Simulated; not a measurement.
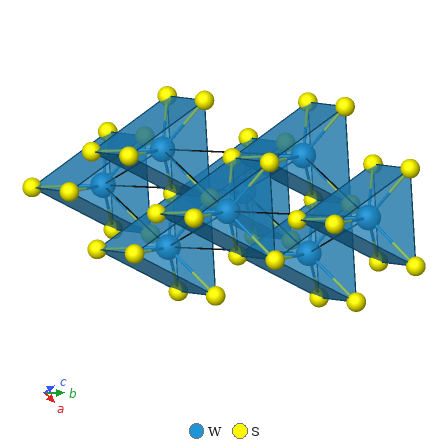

System: substitution (removed W, added Fe) in WS₂. The picture shows the cell.

Structure:
```yaml
crystal:
  lattice:
    - [1.59390, 0.92020, 7.47440]
    - [-1.59390, 0.92020, 7.47440]
    - [0.00000, -1.84040, 7.47440]
  atoms:
    - { symbol: W, position: [0.00070, 0.00070, 0.00070] }
    - { symbol: S, position: [0.40410, 0.40410, 0.40410] }
    - { symbol: S, position: [0.26390, 0.26390, 0.26390] }
```

How it was computed, with an electronic-structure code: charge states of a point defect in a periodic supercell, each relaxed, energies over the elements' standard states with the Fermi level at the host's valence band top, point-charge and potential alignment terms added, no band filling term, levels over that top; plane waves with PAW datasets; energies extrapolated to zero smearing. Level: PBE, allowed.

host atoms in supercell 48; wave cutoff 420 eV; k mesh 2×2×2; occupations Gaussian; smearing width 0.01 eV; k shift (0.5, 0.5, 0.5) (mesh steps); start displacement 0 Å; defect kind substitution; removed element W; added element Fe; defect place (0.0007, 0.0007, 0.0007) (fraction of the host cell vector); host gap 1.635 eV; static dielectric xx yy zz (11.59, 11.59, 3.21).

Describe the result: the formation energy of each charge state against the Fermi level.

The stable charge changes at 0.46 eV (+1/0) and 0.95 eV (0/−1) above the valence band top. Of the charges run, the lowest is +1 at the valence band top, 0 at mid-gap and −1 at the conduction band bottom, 1.64 eV higher. With the Fermi level at mid-gap the formation energy is 3.1 eV against the elements' standard states.

| charge | formation energy with the Fermi level at the valence band top (eV) |
| --- | --- |
| +1 | 2.64 |
| 0 | 3.10 |
| −1 | 4.05 |

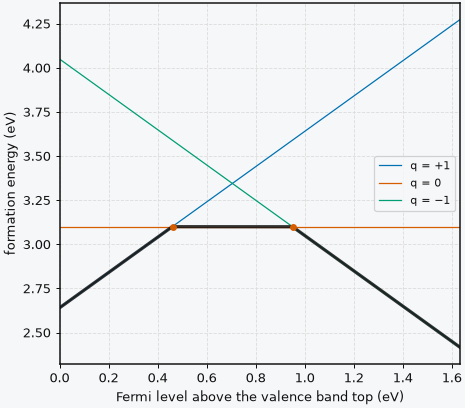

The thick line follows the lowest charge state; the axis spans the host's computed gap.

Note: a crossing between the sampled k points may be missed; another magnetic order may lie lower; the gap is small or closes, and spin-orbit coupling could change it; charged cell in a neutralising background; coarse k mesh; narrow smearing for a metal; small supercell; symmetry that the supercell leaves at the site kept.

Wall times with 48 atoms in the input, where recorded: PBE single point, 14 s on 4 threads of Intel Xeon Platinum 8559C (Emerald Rapids); PBE relaxation (2 runs), 3.9 to 5.8 min each on 4 threads of Intel Xeon 6975P-C (Granite Rapids). Launch command of the longest: `dft run input.yaml --threads 4 --pin off --max-ram 10240MiB --backend cpu --events-out ev --progress --plain --runs-dir out`. The times give a sense of scale, and aren't a controlled comparison. The machines were shared, and the program was a development build.
